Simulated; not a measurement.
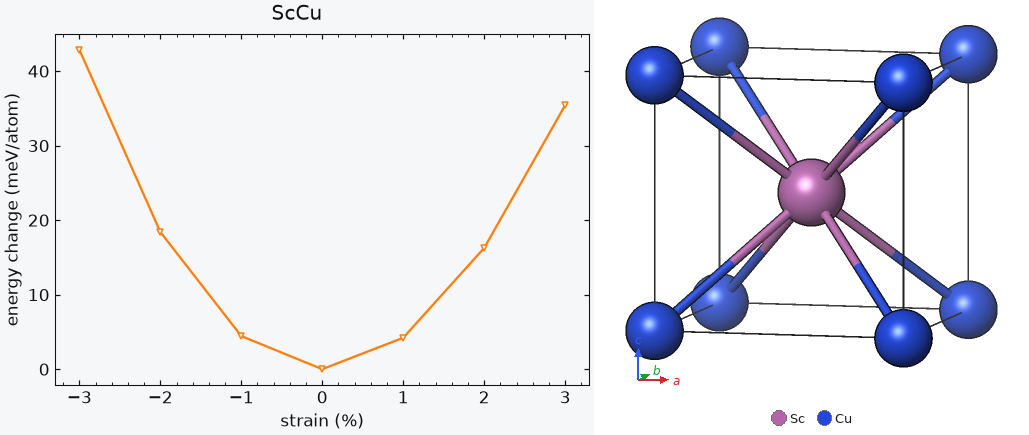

The plot gives the computed energy change against strain for ScCu, space group Pm-3m (No. 221). The cell is drawn beside the plot.

The given structure:
```yaml
crystal:
  lattice:
    - [3.25868, 0.00000, 0.00000]
    - [0.00000, 3.25868, 0.00000]
    - [0.00000, 0.00000, 3.25868]
  atoms:
    - { symbol: Sc, position: [0.50000, 0.50000, 0.50000] }
    - { symbol: Cu, position: [0.00000, 0.00000, 0.00000] }
```

Computed with an electronic-structure code: energy, stress and cell of a relaxed crystal along a series of strains, atoms and what the cell freedom names relaxed within the symmetry; stress is positive in compression; plane waves with PAW datasets, Γ-centred k mesh; energies extrapolated to zero smearing. Level: PBE, no spin polarisation.

- wave cutoff: 420 eV
- k mesh: 14×14×14
- occupations: Gaussian
- smearing width: 0.1 eV
- strain kind: isotropic
- cell freedom: cell held, all vectors scaled

From this curve and the settings, what does the calculation give for the stress xx at the same points?

The stress xx falls from 9.83 GPa at strain −3 % to −6.52 GPa at 3 %, and changes sign near 0 %.

| strain (%) | stress xx (GPa) |
| --- | --- |
| −3 | 9.83 |
| −2 | 6.12 |
| −1 | 2.85 |
| 0 | 0.00 |
| 1 | −2.49 |
| 2 | −4.65 |
| 3 | −6.52 |

Run times: 7 timed runs behind this (PBE single point; inputs of 2 atoms) took 2.9 to 3.5 s of wall time each (median 3 s), on one thread (processor not recorded). The program was a development build.
